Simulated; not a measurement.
Consider TiCo2.

```cif
data_structure
_symmetry_space_group_name_H-M 'P 1'
_symmetry_Int_Tables_number 1
_cell_length_a 6.7731
_cell_length_b 6.7731
_cell_length_c 6.7731
_cell_angle_alpha 90.000
_cell_angle_beta 90.000
_cell_angle_gamma 90.000
_cell_volume 310.71
loop_
_atom_site_label
_atom_site_type_symbol
_atom_site_fract_x
_atom_site_fract_y
_atom_site_fract_z
_atom_site_occupancy
Co1 Co 0.12500 0.12500 0.12500 1
Co2 Co 0.62500 0.62500 0.12500 1
Co3 Co 0.62500 0.12500 0.62500 1
Co4 Co 0.12500 0.62500 0.62500 1
Co5 Co 0.12500 0.37500 0.37500 1
Co6 Co 0.62500 0.87500 0.37500 1
Co7 Co 0.62500 0.37500 0.87500 1
Co8 Co 0.12500 0.87500 0.87500 1
Co9 Co 0.37500 0.37500 0.12500 1
Co10 Co 0.87500 0.87500 0.12500 1
Co11 Co 0.87500 0.37500 0.62500 1
Co12 Co 0.37500 0.87500 0.62500 1
Co13 Co 0.37500 0.12500 0.37500 1
Co14 Co 0.87500 0.62500 0.37500 1
Co15 Co 0.87500 0.12500 0.87500 1
Co16 Co 0.37500 0.62500 0.87500 1
Ti1 Ti 0.50000 0.00000 0.00000 1
Ti2 Ti 0.00000 0.50000 0.00000 1
Ti3 Ti 0.00000 0.00000 0.50000 1
Ti4 Ti 0.50000 0.50000 0.50000 1
Ti5 Ti 0.75000 0.25000 0.25000 1
Ti6 Ti 0.25000 0.75000 0.25000 1
Ti7 Ti 0.25000 0.25000 0.75000 1
Ti8 Ti 0.75000 0.75000 0.75000 1
```

Space group Fd-3m; computed pressure about −11 GPa in this cell; computed without spin polarisation.

Computed with DFT, PAW plane waves, PBE.

**What will maps of the electron localisation function show?**

Co–Co (2.39 Å): the ELF is about 0.30 at the midpoint: no localised pair shows between them.
Ti–Co (2.81 Å): the ELF is about 0.30 at the midpoint; no localised pair shows between them.

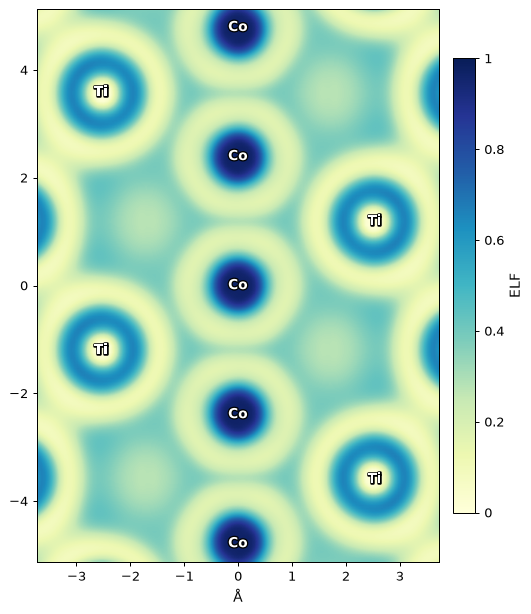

Computed electron localisation function on the (110) plane of the conventional cell. 

In a PAW calculation such maps are meaningful between the atoms, not at the nuclei.

Cost: the run behind this (6 atoms in its input) needed 34 s of wall time on one thread (processor not recorded). The program was a development build.
